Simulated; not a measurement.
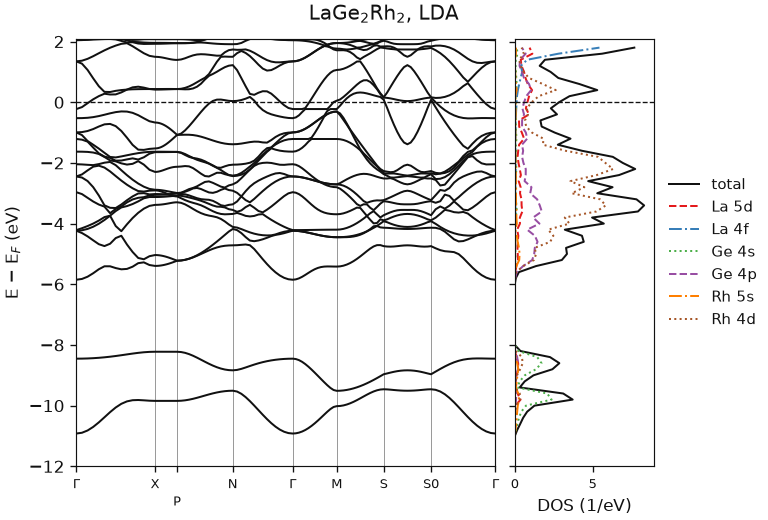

What does this figure show?

Band structure and density of states of LaGe₂Rh₂, space group I4/mmm, 5 atoms in the cell. DFT, LDA, PAW with the program's default frozen-core files, scalar-relativistic, no spin polarisation, 12×12×12 k mesh, Fermi-Dirac smearing of 0.08 eV. Energies are counted from the Fermi level. The path runs straight from each named point to the next. The partial curves are projected on Löwdin-orthogonalised atomic shells.

A metal: 3 bands cross the Fermi level along this path. Bands cross the Fermi level on Γ–X, P–N, N–Γ, Γ–M, M–S, S–S0 and S0–Γ, and not on X–P. At Γ the nearest levels lie 0.22 eV below and 1.35 eV above the Fermi level. The density of states at the Fermi level is about 2.9 per eV and cell (mean within 0.25 eV), or 0.58 per atom.

The cell is at −6 GPa in this functional.

The run behind this (5 atoms in its input) needed 66 s (wall time) on 2 threads of Arm Neoverse V1, with a peak memory of 0.81 GiB. The host was shared with other jobs. The program was a development build.
